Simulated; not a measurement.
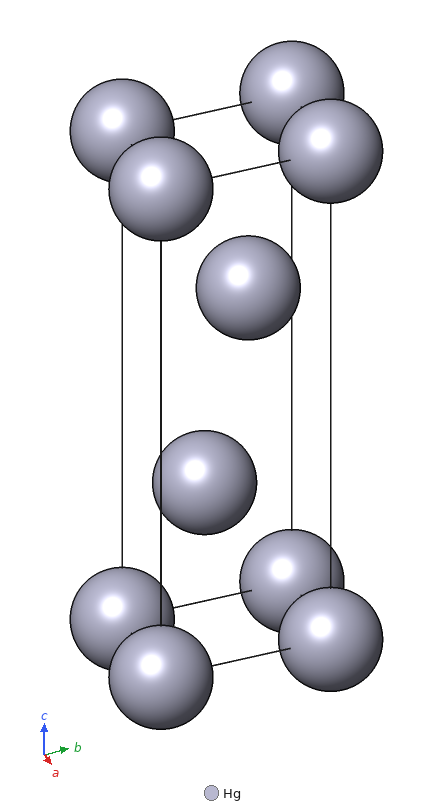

We look at a spheres-only model of the crystal slightly off an axis. Atoms at the boundary of the conventional unit cell (the box) are drawn once for each face, edge or corner they touch.

**Determine the atoms per cell.**

3 (mercury), counting shared atoms by their share.

**Which of the Bravais lattices applies?**

Rhombohedral (trigonal R) lattice; the crystal system is trigonal.

**Identify the space group.**

R-3m (No. 166), with Hg on 3a.

Provenance: a structure listed in the Materials Project, with elements exchanged, so it need not be a known form of the compound. The cell was then strained or its atoms displaced on purpose. It was run through an electronic-structure code as a DFT input.

At this level of theory the cell isn't at rest (compressed, at 15 GPa), so its distances can differ from those at equilibrium, the more so the softer the solid.

The PBE single point behind this took 5.5 s of wall time on one thread (processor not recorded). Command: `dft run input.yaml --threads 1 --pin off --max-ram 1331MiB --backend cpu --events-out ev --progress --plain --runs-dir out`. The program was a development build.
